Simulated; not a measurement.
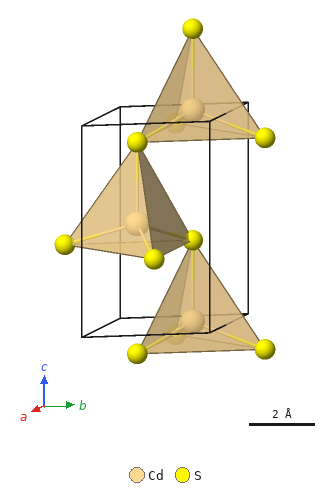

The structure (polyhedral view of the cell of the calculation, seen slightly off an axis; polyhedra are completed across the faces of the cell). An atom can appear more than once, as a periodic image.

## Band-structure calculation of CdS

The run: band-structure calculation of CdS (P6₃mc, 4 atoms in the cell). Method and program: DFT, LDA, all-electron LAPW, scalar-relativistic, no spin polarisation.

The structure derives from an entry of the Crystallography Open Database. Its volume is 0.94 times that of the source entry. It belongs to a series of runs on one base structure; here: volume scaled by 0.94. Figures and captions count atoms from 1; the log counts them from 0 in places.

## Output
```
LAPW: plane waves up to 8.306 Å⁻¹, error target 1.0e-3 eV per atom; small_component_spin mean_spin; S in spheres of 1.068 Å, 14 of its electrons in bands, Dirac shells []; Cd in spheres of 1.391 Å, 20 of its electrons in bands, Dirac shells [] (how accurate: hamiltonian.pseudopotentials.lapw.basis_error, Limitations)
Engine: dft, aarch64-unknown-linux-gnu
Pseudopotentials: kind: all_electron
Pseudopotential: Cd, LAPW, valence charge 20, lapw/all_electron/scalar/gaussian/Cd, Koelling and Harmon's equation, gaussian nucleus
Pseudopotential: S, LAPW, valence charge 14, lapw/all_electron/scalar/gaussian/S, Koelling and Harmon's equation, gaussian nucleus
Functional definition: SPW92
  exchange = slater_x
  correlation = pw_c
Crystal: 4 atoms, lattice volume = 93.931 Å³
Basis set: ecut = 262.8601115381068 eV, 917 PW (Γ), exchange–correlation at level 2
Bands: 41, of which v1, the nominal top of the filled ones, is band 34 counted from 1 (33 counted from 0)
Symmetry: 12 space group operations
Space group: P63mc (ITA 186), of the structure as read, at distance tolerance 4.5e-5 Å
k-points: 30 of 256 (time reversal used)
Non-local potential: Cd, projectors of the file, none
Non-local potential: S, projectors of the file, none
Initial density: superposition of atomic densities (chi_scale 0.1, normalization cell, long waves kept (reshape's long-wave potential 0.00 eV rms))
Initial wavefunctions: plane waves of lowest kinetic energy (no species holds an atomic orbital)
Functional: x = slater, c = lda
iter 1 solved again at ethr=3.67e-3 eV; its pass at ethr=1.00e-1 eV (dr2=2.50e0 eV) is discarded
SCF iter   1: F=—  HF=-325861.952927 eV  |F-HF|=—  |Δ(HF+E_count)|=         —  Δρ=3.73e-2  dr2=2.50e0  ethr=3.67e-3  ⟨swp⟩=2.0  Hψ=8398  notcnv=0
preconditioner: auto → Resta (q_TF=auto, 2.585 Å⁻¹)  ε∞=4.8  [insulator: Δε(μ)=1.598 eV  Ē_g=11.720 eV  σ=0.020 eV  W_gap=1.00  n_scr=22 (ndim 8)  ℏωp=23.0 eV  f_vac=0.120  D(μ)=0.00/eV (n_scr^D=0)  ε∞_Penn≈4.8]
SCF iter   2: F=—  HF=-325861.052451 eV  |F-HF|=—  |Δ(HF+E_count)|=   9.00e-1  Δρ=1.54e-2  dr2=3.82e-1  ethr=3.67e-3  ⟨swp⟩=3.0  Hψ=3657  notcnv=0
SCF iter   3: F=—  HF=-325860.951893 eV  |F-HF|=—  |Δ(HF+E_count)|=   1.01e-1  Δρ=8.09e-3  dr2=1.05e-1  ethr=5.62e-4  ⟨swp⟩=2.0  Hψ=3570  notcnv=0
iter 4 solved again at ethr=1.06e-5 eV; its pass at ethr=1.54e-4 eV (dr2=7.19e-3 eV) is discarded
SCF iter   4: F=—  HF=-325860.923276 eV  |F-HF|=—  |Δ(HF+E_count)|=         —  Δρ=2.44e-3  dr2=7.17e-3  ethr=1.06e-5  ⟨swp⟩=2.0  Hψ=6229  notcnv=0
the basis was enlarged: its passes take 85.1 KiB over the memory plan, 1 of 1 planned eigensolver slots
SCF iter   5: F=—  HF=-325860.919978 eV  |F-HF|=—  |Δ(HF+E_count)|=   3.30e-3  Δρ=6.77e-4  dr2=4.00e-4  ethr=1.05e-5  ⟨swp⟩=2.0  Hψ=3569  notcnv=0
SCF iter   6: F=—  HF=-325860.920146 eV  |F-HF|=—  |Δ(HF+E_count)|=   1.68e-4  Δρ=2.13e-4  dr2=5.55e-5  ethr=5.88e-7  ⟨swp⟩=2.0  Hψ=3360  notcnv=0
SCF iter   7: F=—  HF=-325860.920188 eV  |F-HF|=—  |Δ(HF+E_count)|=   4.17e-5  Δρ=3.87e-5  dr2=2.39e-6  ethr=8.16e-8  ⟨swp⟩=3.0  Hψ=3428  notcnv=0
SCF iter   8: F=—  HF=-325860.920190 eV  |F-HF|=—  |Δ(HF+E_count)|=   1.98e-6  Δρ=1.16e-5  dr2=2.38e-7  ethr=3.52e-9  ⟨swp⟩=3.0  Hψ=3500  notcnv=0
SCF iter   9: F=-325860.920190 eV  HF=-325860.920190 eV  |F-HF|=1.34e-8  |Δ(HF+E_count)|=   4.76e-8  Δρ=2.61e-6  dr2=1.02e-8  ethr=3.50e-10  ⟨swp⟩=2.8  Hψ=3393  notcnv=0
SCF 1 converged in 9 iterations: F = -325860.920190 eV  dr2 = 1.02e-8
```

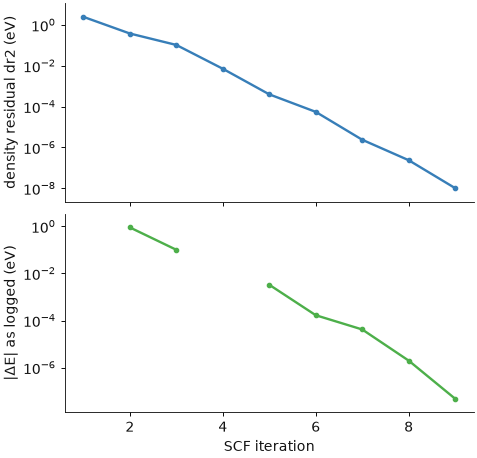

Convergence of the self-consistent field: density residual dr2 and size of the energy change against the SCF iteration. The residual falls at every step.

```
NSCF: frozen V_eff on 41 k-points
SCF converged after 9 iterations
Free energy (F): -325860.920190 eV
Harris-Foulkes:  -325860.920190 eV  (|F-HF|=1.34e-8)
Internal energy: -325860.920190 eV  (E = F + TS)
E sigma→0 (E₀):  -325860.920190 eV
Fermi energy:    8.866596 eV
--- Per-component energies (eV) ---
  E_band       = -3420.934048
  E_kinetic    = 340321.441305
  E_xc         = -9473.133470
  E_electrostatic = -656709.228024  (all electrons and nuclei)
  E_smearing   = -0.000000  (= −TS)
  E_closure    = 0.000000  (closes the sum)
  E_atoms      = -325846.100533  (free atoms, spherical and without spin; not in F)
  Σ components = -325860.920190   (vs F -325860.920190, Δ=0.00e0)
  Basis errors (estimates in eV, not in F): energy 4.5e-4 per atom: plane waves 4.1e-4 (2.4e-4 summed), levels above the bands 2.5e-134, relativity 2.9e-9, radial functions 3.7e-5, core shells 4.8e-7; eigenvalues (radial functions only) 1.1e-6; not estimated: angular momenta, meshes, grids; target (lapw.basis_error) 1.0e-3; muffin-tin radii S 1.068 Å, Cd 1.391 Å
--- Forces (eV/Å), atoms counted from 1 ---
  atom   1  Cd    -0.00000000     0.00000000     0.30269265
  atom   2  Cd     0.00000000    -0.00000000     0.30269265
  atom   3  S      0.00000000     0.00000000    -0.30271073
  atom   4  S     -0.00000000    -0.00000000    -0.30271073
  max |Σ_I F_I| component: 3.62e-5 eV/Å
--- Stress (GPa, compression-positive) ---
        2.146226       0.000000       0.000000
       -0.000000       2.146226      -0.000000
        0.000000      -0.000000      -0.553897
  P = ⅓ Tr σ = 1.2462 GPa (12.462 kbar)
--- Band table (eV; the first three rows and the last of 30) ---
  k-point 0: bands = ["-195.3187", "-195.3187", "-141.0164", "-141.0164", "-141.0164", "-141.0164", "-141.0086", "-141.0086", "-92.8901", "-92.8900", "-54.0543", "-54.0543", "-54.0541", "-54.0541", "-54.0531", "-54.0522", "-4.4144", "-3.9235", "0.3330", "0.3330", "0.4129", "0.4129", "0.4174", "0.8610", "0.8610", "0.9734", "0.9734", "1.3760", "3.5996", "7.5221", "7.5221", "8.2546", "8.3208", "8.3208", "9.3980", "10.8688", "14.5822", "14.5822", "14.8490", "15.7050", "15.7050"]
  k-point 1: bands = ["-195.3187", "-195.3187", "-141.0164", "-141.0164", "-141.0164", "-141.0164", "-141.0086", "-141.0086", "-92.8901", "-92.8900", "-54.0543", "-54.0543", "-54.0542", "-54.0542", "-54.0529", "-54.0523", "-4.3411", "-3.9927", "0.3410", "0.3410", "0.3976", "0.3976", "0.4614", "0.8807", "0.8807", "0.9603", "0.9603", "1.0473", "4.2995", "7.1951", "7.6321", "7.6321", "8.1964", "8.1964", "10.3278", "10.9621", "14.3339", "14.6499", "14.6499", "15.2731", "15.4097"]
  k-point 2: bands = ["-195.3187", "-195.3187", "-141.0164", "-141.0164", "-141.0164", "-141.0164", "-141.0086", "-141.0086", "-92.8901", "-92.8901", "-54.0542", "-54.0542", "-54.0542", "-54.0542", "-54.0526", "-54.0526", "-4.1650", "-4.1650", "0.3657", "0.3657", "0.3657", "0.3657", "0.6474", "0.6474", "0.9237", "0.9237", "0.9237", "0.9237", "5.6940", "5.6940", "7.9071", "7.9071", "7.9071", "7.9071", "11.0275", "11.0275", "14.2646", "14.2646", "14.9309", "14.9309", "14.9309"]
  k-point 29: bands = ["-195.3187", "-195.3187", "-141.0164", "-141.0164", "-141.0164", "-141.0164", "-141.0086", "-141.0086", "-92.8900", "-92.8900", "-54.0548", "-54.0548", "-54.0546", "-54.0546", "-54.0525", "-54.0525", "-3.7873", "-3.7873", "0.5838", "0.5838", "0.6017", "0.6017", "0.8331", "0.8331", "0.8976", "0.8976", "1.5189", "1.5189", "3.8594", "3.8594", "5.6518", "5.6518", "7.0723", "7.0723", "12.4962", "12.4962", "14.1945", "14.1945", "14.7796", "14.7796", "17.1138"]
```

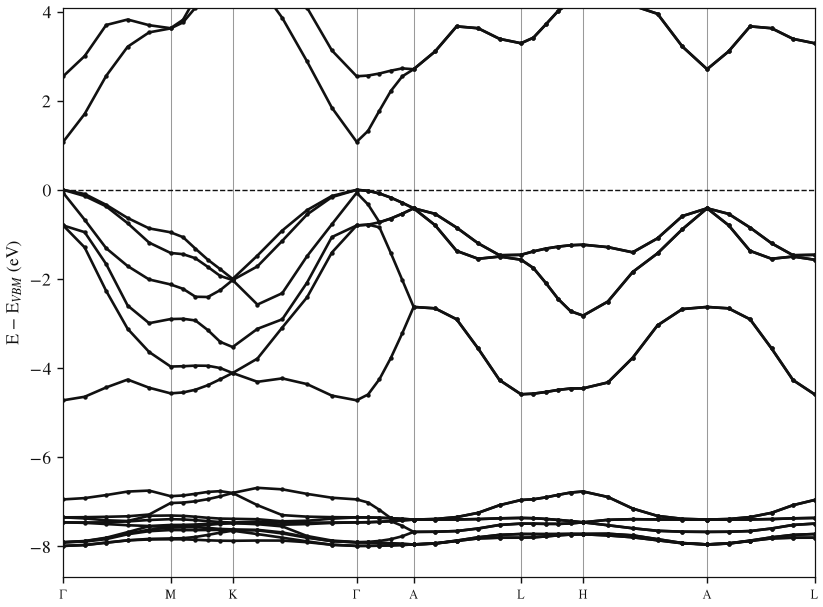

Band structure along Γ–M–K–Γ–A–L–H–A–L, with energies from the valence-band top. There is a gap of 1.08 eV on this path, direct, at Γ.

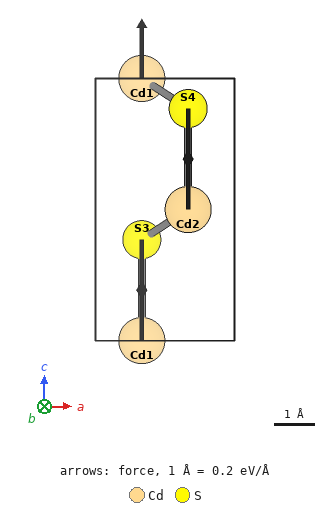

Forces on the atoms as black arrows (ball-and-stick view of the cell of the calculation, along the b axis; atoms are numbered from 1 in the order of the input). The largest act on S3, S4 (0.30 eV/Å); Cd1, Cd2 (0.30 eV/Å). The geometry is not a stationary point of this energy.

The run was set up as follows.

## The input
```yaml
crystal:
  lattice:
    - [4.050391862, 0.0, 0.0]
    - [-2.025195931, 3.5077422478, 0.0]
    - [0.0, 0.0, 6.6112266477]
  atoms:
    - { symbol: Cd, position: [0.3333333333, 0.6666666667, 0.0] }
    - { symbol: Cd, position: [0.6666666667, 0.3333333333, 0.5] }
    - { symbol: S, position: [0.3333333333, 0.6666666667, 0.385] }
    - { symbol: S, position: [0.6666666667, 0.3333333333, 0.885] }
kpoints:
  mp_grid: { grid: [8, 8, 4] }
  band_path:
    path:
      - [0.0, 0.0, 0.0]
      - [0.5, 0.0, 0.0]
      - [0.3333333333, 0.3333333333, 0.0]
      - [0.0, 0.0, 0.0]
      - [0.0, 0.0, 0.5]
      - [0.5, 0.0, 0.5]
      - [0.3333333333, 0.3333333333, 0.5]
      - [0.0, 0.0, 0.5]
      - [0.5, 0.0, 0.5]
    npoints: 5
scf:
  occupations: { method: fermi_dirac, width: 0.02 }
hamiltonian:
  xc: lda
  pseudopotentials: { kind: all_electron, lapw: { basis_error: 0.001 } }
output:
  forces: true
  stress: true
  eigenvalues: true
```

Launched with:
```bash
dft run input.yaml --threads 1 --pin off --max-ram 4096MiB --backend cpu --events-out ev --progress --plain --runs-dir out
```

## Summary

| quantity | value |
| --- | --- |
| outcome | converged |
| space group (tolerance 0.01 Å) | P6₃mc (186) |
| electrons in bands | 68 |
| free energy | −325860.9202 eV |
| Fermi energy | 8.867 eV |
| gap on the k-point mesh | 1.08 eV |
| pressure | 1.25 GPa |
| largest force (length of the vector) | 0.303 eV/Å |
| hardware | 1 thread of Arm Neoverse V1, 112 GiB of memory available, shared host |
| wall time | 75 s |
| peak memory | 0.4 GiB |
